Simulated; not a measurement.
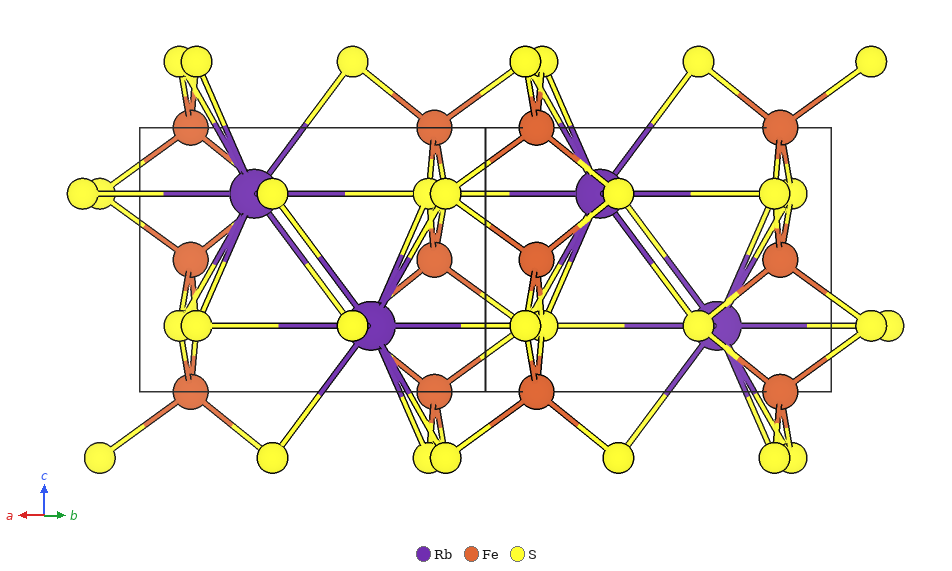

Ball-and-stick drawing of the structure, looking along [110]. The conventional unit cell is outlined; an atom on or near a face, edge or corner is repeated at each equivalent position. A few atoms beyond the faces are included.

The cell measures a = 9.14 Å, b = 11.15 Å, c = 5.40 Å, α = 90.00°, β = 90.00°, γ = 90.00°.

The composition is RbFe2S3.

> Which Bravais lattice does it have?

Base-centred orthorhombic.

> How many neighbours does Fe have, and of what kind?

Four S in a distorted tetrahedral arrangement at about 2.2 to 2.3 Å. Some metal-metal contacts may not be counted.

> Describe the environment of the Rb atoms.

Ten S at about 3.5 to 3.7 Å. Some metal-metal contacts may not be counted.

> Describe the connectivity.

With all bonds counted the structure is a three-dimensional framework. Leaving out the bonds to Rb, what remains is Fe2S3 chains along [001].

The model is a structure as deposited in the Crystallography Open Database, scaled to 97.5 % of the listed volume; its atoms and cell weren't optimised. A calculation with the program used it as input.

At this level of theory the cell isn't at rest (compressed, at 4 GPa and force components up to 0.9 eV/Å), so its distances can differ from those at equilibrium, the more so the softer the solid.

Time and hardware: the run behind this (12 atoms in its input) needed 4 min (wall time) on 2 threads (processor not recorded). The program was a development build.
